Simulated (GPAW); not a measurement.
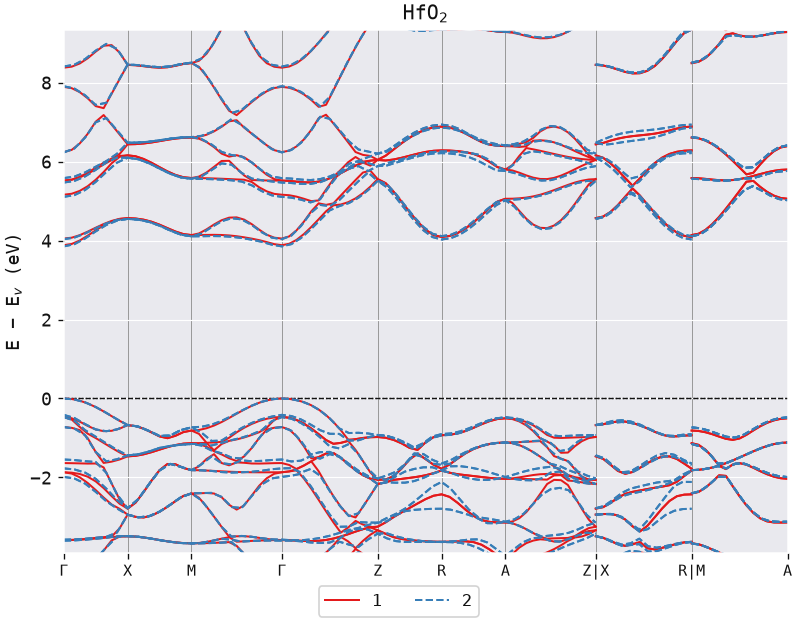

Band structures of rutile-type HfO₂, space group P4_2/mnm (No. 136), 6 atoms in the cell (a = 4.814 Å, c = 3.205 Å (tetragonal axes)), by two methods on the same cell. Each is counted from its own valence-band top.

> Which curve is which? The methods: PBEsol, PBEsol+SOC.

1 is PBEsol; 2 is PBEsol+SOC. PBEsol gives a gap of 3.88 eV along the path and PBEsol+SOC gives a gap of 3.85 eV along the path. Spin-orbit coupling splits levels that are degenerate without it.

Settings. PBEsol: PAW data sets generated in the run's folder for this functional, no spin polarisation, no spin-orbit coupling, 4×4×6 k mesh, 800 eV cutoff, Fermi-Dirac smearing of 0.05 eV (GPAW 26.7.0). PBEsol+SOC: PAW data sets generated in the run's folder for this functional, spin-orbit coupling, no magnetisation, 5×5×6 k mesh, 800 eV cutoff, Fermi-Dirac smearing of 0.05 eV (GPAW 26.7.0).

LDA, GGA and most meta-GGA functionals understate gaps. The usual form of HfO2 is monoclinic. PBEsol+SOC: spin-orbit coupling was added after a scalar SCF, so levels and gaps hold it while energy, forces, pressure and moments don't. PBEsol+SOC: this program's spin-orbit splittings come out too wide for heavy elements.

Cost: of two timed runs behind this (PBEsol band structure; inputs of 6 atoms), the shorter took 4.3 min of wall time and the longer 4.9 min, on one thread of AMD EPYC 7R43 (Zen 3) or Arm Neoverse V1. The hosts were shared with other jobs.
